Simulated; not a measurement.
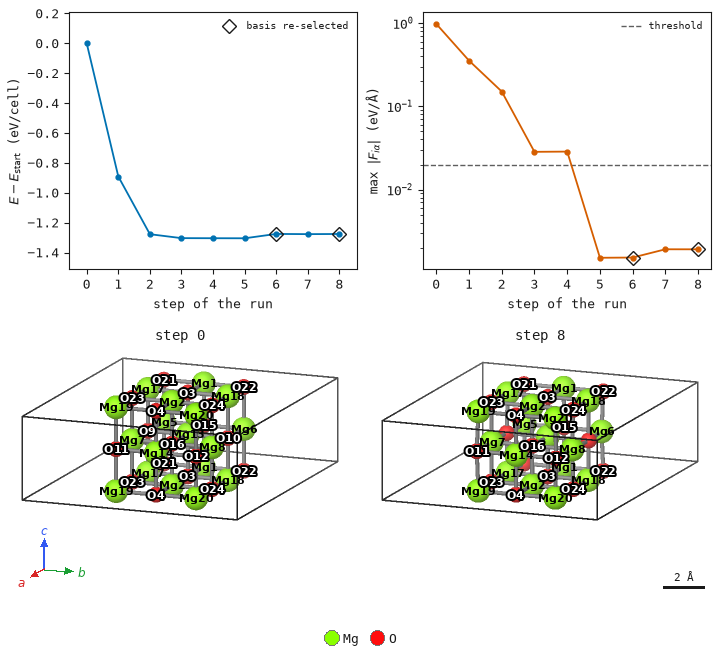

First and last geometry of a relaxation of a wire of composition MgO, with the history of the run. The picture is a ball-and-stick view of the cell of the calculation, with the vacuum cut short, seen slightly off an axis.

Case: wire along [0 0 1], 24 atoms a period.

Level of theory: DFT PBEsol, scalar-relativistic, plane waves, PAW. Settings: plane-wave cutoff 420 eV; k-point mesh 1 × 1 × 8; occupations gaussian; smearing width 0.05 eV; no spin polarisation; cell relaxed at fixed a, b, alpha, beta, gamma; force threshold 0.02 eV/Å; at most 45 steps.

Q: Did the run converge, and what did it change?

A: It converged. After 6 accepted moves (8 points after the start) the energy has fallen by 1.276 eV per cell of the calculation. Largest force component: 0.98 eV/Å at the start, 0.0019 eV/Å at the end. The SCF was repeated twice at an unchanged geometry on a basis and grid sized afresh for the cell, which shifted the energy by 29.1 meV per cell of the calculation at most. The largest moves relative to the centre of the atoms, 0.13 Å, are those of Mg5, Mg6, Mg19 and Mg20. By element the largest moves are Mg 0.13 Å, O 0.06 Å. Along the periodic axis the drawn cell goes c 4.214 → 3.997 Å (−5.2 %). Some distances before and after: Mg1–O15 2.107 → 1.999 Å, Mg19–O23 2.107 → 2.035 Å, Mg2–O23 2.107 → 2.163 Å, Mg13–O16 2.107 → 2.067 Å. Bond angles that change, for instance: O10–Mg6–O15 90.0° → 96.9°, Mg5–O15–Mg6 180.0° → 173.6°, O22–Mg6–O22 180.0° → 174.6°. Cost: 3.4 min on 4 threads of AMD EPYC 7R43 64-Core Processor (Zen 3), with other jobs on the host, peak memory 2.3 GiB.

```json
{"step": "0", "E − E(0), meV/atom": "0.00", "largest force component, eV/Å": "0.9783", "note": ""}
{"step": "1", "E − E(0), meV/atom": "-37.13", "largest force component, eV/Å": "0.3545", "note": ""}
{"step": "2", "E − E(0), meV/atom": "-53.22", "largest force component, eV/Å": "0.1507", "note": ""}
{"step": "3", "E − E(0), meV/atom": "-54.31", "largest force component, eV/Å": "0.0284", "note": ""}
{"step": "4", "E − E(0), meV/atom": "-54.34", "largest force component, eV/Å": "0.0286", "note": ""}
{"step": "5", "E − E(0), meV/atom": "-54.35", "largest force component, eV/Å": "0.0015", "note": ""}
{"step": "6", "E − E(0), meV/atom": "-53.14", "largest force component, eV/Å": "0.0015", "note": "same geometry, new basis"}
{"step": "7", "E − E(0), meV/atom": "-53.20", "largest force component, eV/Å": "0.0019", "note": ""}
{"step": "8", "E − E(0), meV/atom": "-53.16", "largest force component, eV/Å": "0.0019", "note": "same geometry, new basis"}
```
